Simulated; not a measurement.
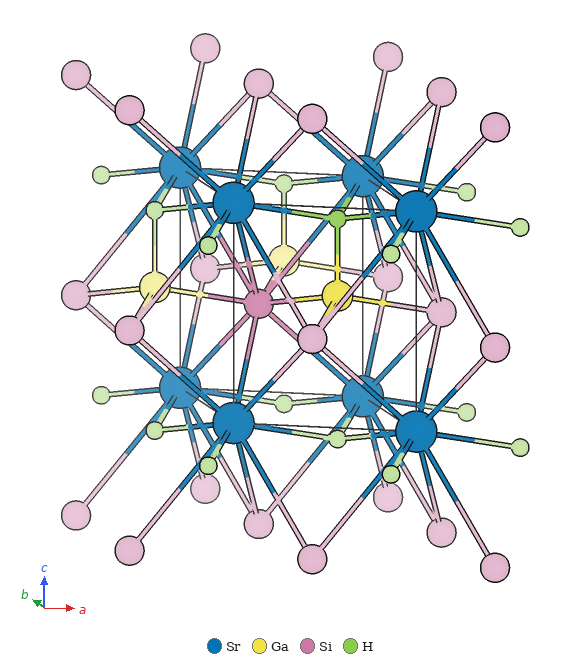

This ball-and-stick model is shown slightly off an axis. Thin lines show the simulation cell, with boundary atoms drawn in all their periodic places. Neighbours across the faces are drawn wherever a bond reaches them, in fainter colours.

Input file:
```yaml
crystal:
  lattice:
    - [4.1663192324, 0.0, 0.0]
    - [-2.0831596162, 3.6081382956, 0.0]
    - [0.0, 0.0, 4.9785638247]
  atoms:
    - { symbol: Sr, position: [0.0, 0.0, -0.0001162635] }
    - { symbol: Ga, position: [0.6666666667, 0.3333333333, 0.5500370173] }
    - { symbol: Si, position: [0.3333333333, 0.6666666667, 0.4475312807] }
    - { symbol: H, position: [0.6666666667, 0.3333333333, 0.8994479655] }
kpoints:
  mp_grid: { grid: [6, 6, 4] }
hamiltonian:
  xc: r2scan
scf:
  occupations: { method: fixed }
dielectric: {}
```
Run as:
```sh
dft run input.yaml --threads 2 --pin off --max-ram 2211MiB --backend cpu --events-out ev --progress --plain --runs-dir out
```

All computed values are from DFT, r2SCAN, plane waves, PAW. Settings: E_cut = 500 eV, the zone sampled with 6×6×4 points, no spin polarisation.

Does it come out as a metal, or with a gap?

Answer. A semiconductor at this level, with a gap of 0.69 eV, indirect; the smallest direct gap is 1.45 eV.

What is the mean of the ε∞ tensor's diagonal?

Answer. ε∞ averages 12.4.

The cell started as a structure as deposited in the Crystallography Open Database. Earlier steps of the study may have refined or changed the cell and positions. It was run through an electronic-structure code as a DFT input.

The run behind this (4 atoms in its input) needed 2.8 min on 2 threads of Intel Xeon 6975P-C (Granite Rapids). The host was shared with other jobs. The program was a development build.
